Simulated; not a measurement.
System: a (001) slab cut from WC (P-6m2), ended by W above and C below, 6 atoms in the cell. Starting structure of the relaxation:

```cif
data_structure
_symmetry_space_group_name_H-M 'P 1'
_symmetry_Int_Tables_number 1
_cell_length_a 2.8984
_cell_length_b 2.8984
_cell_length_c 24.0690
_cell_angle_alpha 90.000
_cell_angle_beta 90.000
_cell_angle_gamma 120.000
_cell_volume 175.11
loop_
_atom_site_label
_atom_site_type_symbol
_atom_site_fract_x
_atom_site_fract_y
_atom_site_fract_z
_atom_site_occupancy
C1 C 0.66667 0.33333 0.35315 1
W1 W 0.00000 0.00000 0.41189 1
C2 C 0.66667 0.33333 0.47063 1
W2 W 0.00000 0.00000 0.52937 1
C3 C 0.66667 0.33333 0.58811 1
W3 W 0.00000 0.00000 0.64685 1
```

DFT PBEsol, scalar-relativistic, plane waves, PAW, no spin polarisation, 12×12×1 k mesh, 420 eV cutoff.

What does the potential across the slab give for the work function?

The work function is 5.08 eV at the right face and 6.32 eV at the left. The vacuum level is 1.24 eV higher at the left than at the right, so the slab carries a dipole along its normal; the ramp in the vacuum, at or near the edge of the plot, is the dipole correction that keeps each side flat. The outermost atoms are 7.0 Å apart, which leaves 17.0 Å of vacuum in a cell 24.1 Å high.

Spin-orbit coupling is left out, which matters for W.

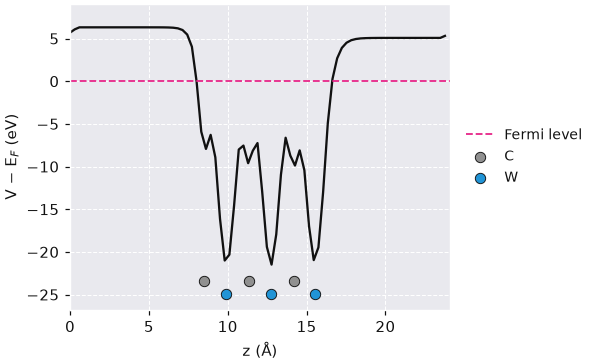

Plane-averaged electrostatic potential energy of an electron across the slab; circles at the bottom mark the heights of the atoms (positions after relaxation).

Run time: a run of the PBEsol relaxation behind this (6 atoms in its input) took 55 s of wall time on one thread of AMD EPYC 7R43 (Zen 3), with a peak memory of 0.46 GiB. Command: `dft run input.yaml --threads 1 --pin off --max-ram 2560MiB --backend cpu --events-out ev --progress --plain --runs-dir out`. The host was shared with other jobs. The program was a development build.
